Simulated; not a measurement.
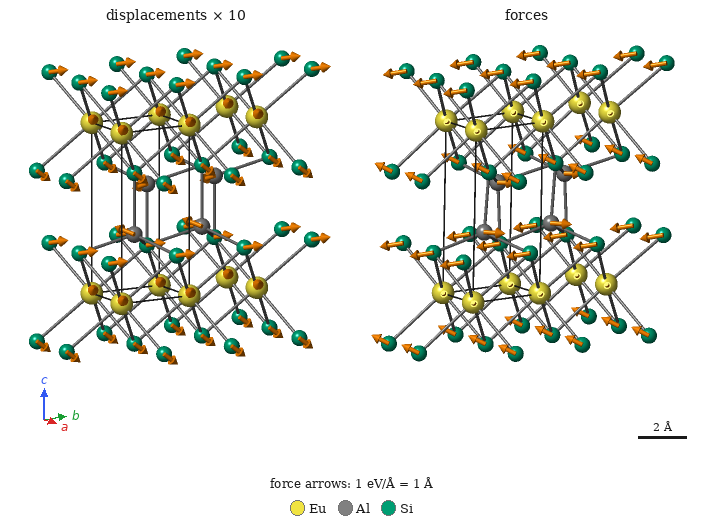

Left: crystalline EuAl₂Si₂ (built on the EuAl2Si2-type type), with orange arrows for the displacements applied to it (without the part that the change of the cell carries along). Right: the displaced structure with the computed forces. Besides, the cell is strained by +2.2 % along [3 2 2], +0.4 % along [3 −2 −1], −2.1 % along [2 3 −1] (volume +0.5 %). The picture is a ball-and-stick view of the cell of the calculation, repeated 1 × 2 × 1 with one cell outlined, seen slightly off an axis.

The calculation used DFT PBE+U, scalar-relativistic, plane waves, PAW. Set-up: plane-wave cutoff 420 eV; k-point mesh 8 × 8 × 4; occupations gaussian; smearing width 0.05 eV; U Eu 6.0 eV; collinear spin.

**Describe the distortion and the response.**

Atoms are displaced by up to 0.11 Å (root mean square over those that move 0.09 Å) relative to the cell: Eu 0.10 Å roughly along [3 −1 1]. No relaxation follows. Some distances before and after: Al–Si 2.529 → 2.416 to 2.703 Å, Eu–Si 3.113 → 3.056 to 3.287 Å, Al–Si 2.598 → 2.551 to 2.579 Å. The space group (tolerance 0.01 Å) goes from P-3m1 (No. 164) to P1 (No. 1). It costs 39.9 meV per atom. Pressure: 0.0 GPa before, 0.7 GPa after. The principal stresses (compression positive) are 1.9 GPa along [2 2 −1], 0.7 GPa roughly along [3 −3 −1], −0.4 GPa roughly along [2 1 1]. The largest force is 1.1 eV/Å, on a Si atom. The forces mostly point back along the displacements (cosine −0.87). The absolute magnetisation per cell goes from 7.24 to 7.23 μB (net moment 7.02 and 7.02 μB).

Wall-clock times with 5 atoms in the input: PBE+U fixed-volume relaxation, 11 s; PBE+U single point, 34 s. They ran on 4 threads of Arm Neoverse V2. Launch command: `dft run input.yaml --threads 4 --pin off --max-ram 7168MiB --backend cpu --events-out ev --progress --plain --runs-dir out`. The times give a sense of scale, and aren't a controlled comparison. The hosts were shared, and the program was a development build.
